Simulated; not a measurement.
System: SnSeS (space group P3m1).

Calculation: plane-wave DFT, no spin polarisation; energies at scaled volumes of the given cell, shape and fractions fixed, counted from the fit's minimum, third-order Birch-Murnaghan fit. All runs: no spin polarisation.

k mesh 8×8×4; occupations Fermi–Dirac; smearing width 0.05 eV; potentials built-in PAW.

Settings that differ: r2SCAN: density cutoff 2000 eV, wave cutoff 500 eV; LDA: density cutoff 1680 eV, wave cutoff 420 eV.

What does the calculation give for the energy against volume, with one curve for each functional? The cases: r2SCAN; LDA.

The fitted equilibrium volumes, smallest first, are LDA 25.099, r2SCAN 25.953 Å³/atom. The fitted bulk moduli, smallest first, are r2SCAN 70.4, LDA 72.9 GPa.

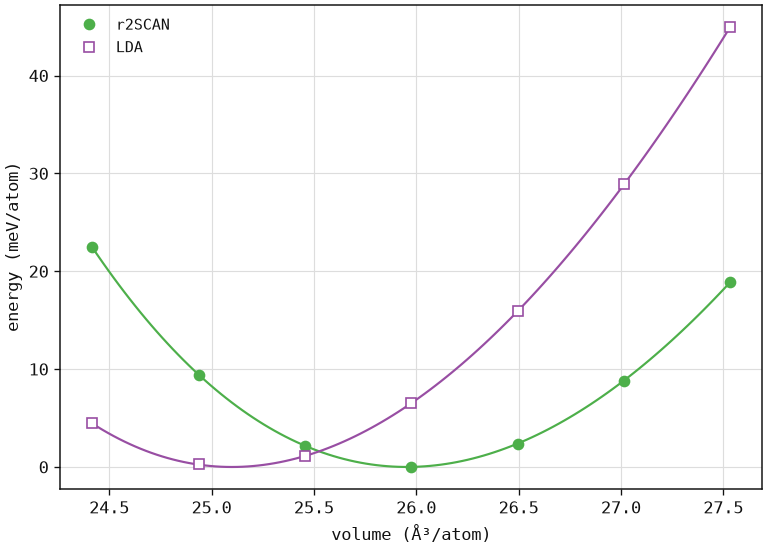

Keep in mind: shape and atomic fractions are frozen while scaling, which makes layered, chain and framework solids too stiff.

Timing: 16 timed runs behind this (inputs of 3 atoms) needed 2.8 to 68 s of wall time each (median 7.8 s), on 2 threads of AMD EPYC 7R43 (Zen 3) or Intel Xeon Platinum 8259CL (Skylake/Cascade Lake). The hosts were shared, and the program was a development build.
